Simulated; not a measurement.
## Electronic structure of Ga6HN6 (cell with a defect) in real space

```xyz
13
Lattice="0.0000 0.0000 -5.2432 4.8276 2.7872 0.0000 0.0000 -5.5744 0.0000" Properties=species:S:1:pos:R:3 pbc="T T T"
Ga    3.2189   -1.8646   -2.6100
Ga    1.6053    0.9227   -2.6100
Ga    4.8259    0.9265   -2.6099
Ga    1.5818   -0.9193   -5.2364
Ga    4.8259   -0.9639   -5.2363
Ga    3.2424    1.8678   -5.2364
N     3.1841   -1.8444   -0.6541
N     1.6402    0.9428   -0.6541
N     4.8259    0.8862   -0.6541
N     1.6178   -0.9402   -3.2460
N     4.8259   -0.9223   -3.2460
N     3.2064    1.8471   -3.2460
H     4.8259    2.7821   -4.4420
```

Spin-polarised.

The calculation used DFT PBE, scalar-relativistic, plane waves, PAW.

In a PAW calculation such maps are meaningful between the atoms, not at the nuclei.

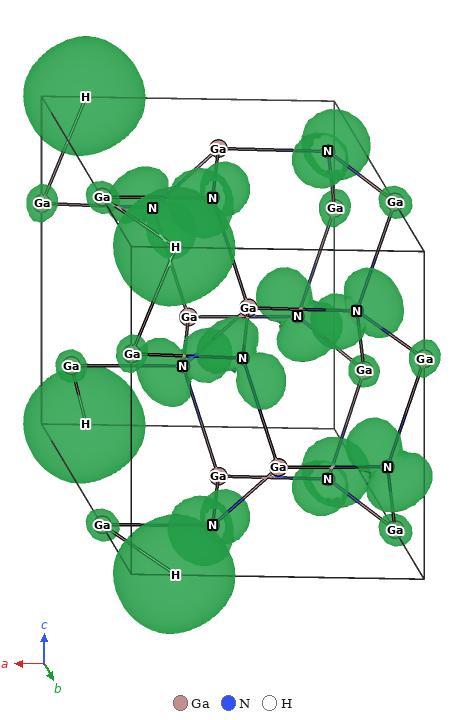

Figure 1. Isosurfaces of the spin density at +0.015 (green) and −0.015 e/Å³ (red), seen at an oblique angle. Sticks mark near contacts.

> Which atoms carry the moments, and with what signs?

The largest spin moments sit on H: +0.3 μB in one cell of 13 atoms, with smaller moments on other sites: N (up to +0.05 μB): with much of the spin spread outside that site. The cell of the calculation (13 atoms) carries 0.8 μB of net spin moment. Only one sign reaches the isovalue.

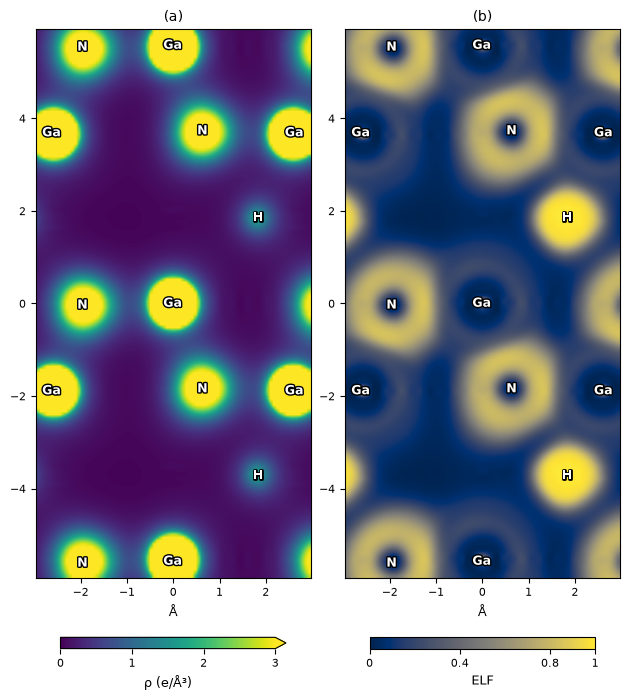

Figure 2. (a) valence charge density (pseudo); (b) ELF on the (011̄) plane of the calculation cell.

> Read the bonding off the picture.

Atoms in the plane: Ga, N and H.
Ga–N (1.96 Å): ρ at the midpoint is about 0.72 e/Å³; the ELF peaks at about 0.85 in the valence shell of N, 0.7 Å from its nucleus, and is about 0.45 at the midpoint.
Ga–H (1.99 Å): ρ at the midpoint is about 0.35 e/Å³; the ELF climbs to about 1 towards the hydrogen.
Between the atoms the lowest density in this plane is 0.03 e/Å³.

> Does the calculation give a band gap?

It is gapless in this calculation (a metal or semimetal).

Cost: a run of the PBE relaxation behind this (13 atoms in its input) took 72 s (wall time) on 4 threads of Arm Neoverse V1, with a peak memory of 0.63 GiB. The command was `dft run input.yaml --threads 4 --pin off --max-ram 8192MiB --backend cpu --events-out ev --progress --plain --runs-dir out`. The host was shared, so the time is rough. The program was a development build.
